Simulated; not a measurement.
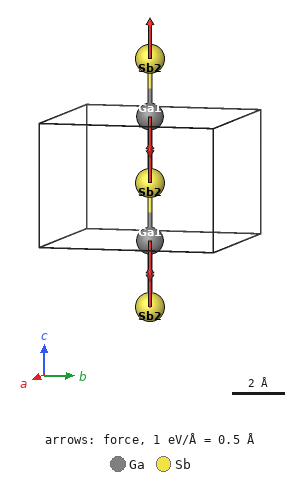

Starting geometry of a wire of composition GaSb with the computed forces as red arrows. A ball-and-stick model of the cell of the calculation, with the vacuum cut short, seen slightly off an axis.

Case: dimerised chain of atoms.

These are results of DFT PBE, scalar-relativistic, plane waves, PAW, not measurements.

The input:
```yaml
crystal:
  lattice:
    - [9.0, 0.0, 0.0]
    - [0.0, 9.3, 0.0]
    - [0.0, 0.0, 4.8432099541]
  atoms:
    - { symbol: Ga, position: [0.5, 0.5, 0.0], spin: 0.5 }
    - { symbol: Sb, position: [0.5, 0.5, 0.465], spin: 0.5 }
basis:
  ecutwfc: 420
kpoints:
  mp_grid: { grid: [1, 1, 13] }
hamiltonian:
  xc: pbe
scf:
  occupations: { method: gaussian, width: 0.05 }
output:
  forces: true
  stress: true
  eigenvalues: true
  populations: true
  write_density: true
  write_potential: true
  elf: true
  volumetric_format: npy
magnetization:
  spin_polarized: true
relax:
  adjacent_minimum: "off"
  f_tol: 0.01
  max_steps: 45
  cell: { fix: [a, b, alpha, beta, gamma], stress_tol: 0.03 }
```

Run as
```bash
dft run input.yaml --threads 2 --pin off --max-ram 5120MiB --backend cpu --events-out ev --progress --plain --runs-dir out
```

Q: Is this structure relaxed? If not, where do the atoms go?

A: It isn't relaxed: the largest force vector, on Sb atoms, is 3.25 eV/Å. The atoms end up moving mostly along the starting forces (cosine between the two patterns 1.00). The largest moves relative to the structure's centre, 0.090 Å, are those of Ga1 and Sb2. By element the largest moves are Ga 0.090 Å, Sb 0.090 Å. Along the periodic axis the drawn cell goes c 4.843 → 5.153 Å (+6.4 %). Some distances before and after: Ga1–Sb2 2.252 → 2.576 Å, Ga1–Sb2 (another image) 2.591 → 2.576 Å. The energy falls by 0.439 eV per cell of the calculation in 5 accepted moves (6 points after the start). Largest force component: 3.2 eV/Å at the start, 0.0002 eV/Å at the end. The SCF was repeated once at an unchanged geometry on a basis and grid sized afresh for the cell, which shifted the energy by 0.6 meV per cell of the calculation at most. The program noted that the starting moments weren't kept. The run may lie on a higher electronic state than the lowest, so the end point isn't shown to be the ground-state structure.

Limits of the set-up: the k-point mesh may be coarse for a cell with partly filled bands.

Cost: a run of the PBE cell relaxation behind this (2 atoms in its input) took 40 s (wall time) on 2 threads of AMD EPYC 9R45 (Zen 5). The host was shared, and the program was a development build.
